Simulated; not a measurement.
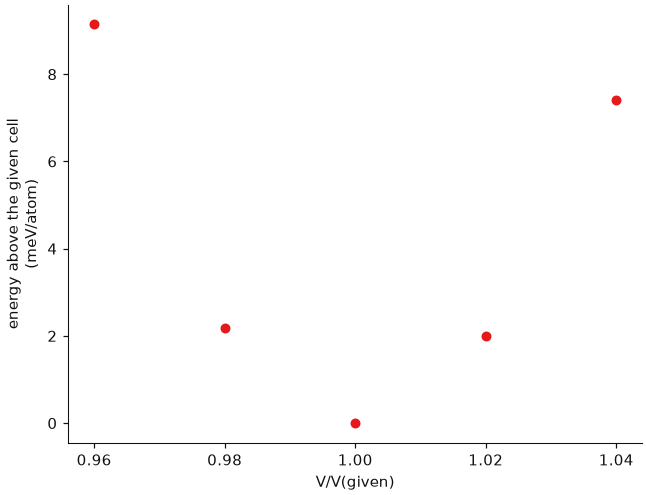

Plotted: energy above the given cell against V/V(given).

Method: plane-wave density functional theory, PAW datasets, Gaussian smearing 0.05 eV: equation of state, the given zero-pressure cell scaled in volume with shape and atoms relaxed (as far as symmetry leaves them free). Level: r2SCAN with rVV10, no spin polarisation. The state reached is without moments.

Question: For which of these solids was it computed?
A. InAs, F-43m (No. 216), 28.1 Å³/atom
B. SbPd, P6_3/mmc (No. 194), 20.3 Å³/atom
C. SrC₂, C2/c (No. 15), 18.9 Å³/atom

Answer: A, InAs: energy above the given cell from 0.00 meV/atom to 9.14 meV/atom. The others give: SbPd, energy above the given cell from 0.00 meV/atom to 13.77 meV/atom; SrC₂, energy above the given cell from 0.00 meV/atom to 5.14 meV/atom.

For InAs, limits of the calculation: a gap on the mesh alone may be smaller or close between its points; no spin-orbit coupling, which matters for these elements.

For SbPd, limits of the calculation: no spin-orbit coupling, which matters for these elements.

Run times: 15 of the runs behind this (inputs of 2 to 6 atoms) took 2 to 40 s of wall time each (median 8 s), on 4 threads of Arm Neoverse V1 or Arm Neoverse V2. Launch command: `dft run input.yaml --threads 4 --pin off --max-ram 8192MiB --backend cpu --events-out ev --progress --plain --runs-dir out`. The hosts were shared, and the program was a development build.
